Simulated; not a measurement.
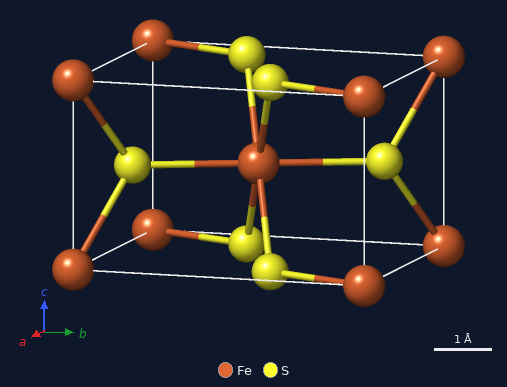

View slightly off an axis, drawn as a ball-and-stick model. Atoms at the boundary of the conventional unit cell (the box) are drawn once for each face, edge or corner they touch.

Cell dimensions are a = 4.431 Å, b = 5.401 Å, c = 3.379 Å, α = 90.00°, β = 90.00°, γ = 90.00°.

Bonds shown: Fe–S up to 2.81 Å, S–S up to 2.44 Å (cut-off distances).

**Find the formula by counting the atoms in the cell.**

FeS2. The cell holds 2 Fe, 4 S, counting shared atoms by their share.

**Which space group does it belong to?**

Pnnm (No. 58), with Fe on 2a and S on 4g.

**Which atoms are bonded to Fe?**

Six S in a distorted octahedral arrangement at about 2.2 Å.

**Describe the bonded network.**

The bonds build a three-dimensional framework.

The model was built from a structure listed in the Materials Project. Earlier steps of the study may have refined or changed the cell and positions. The program was used for an electronic-structure calculation on it.
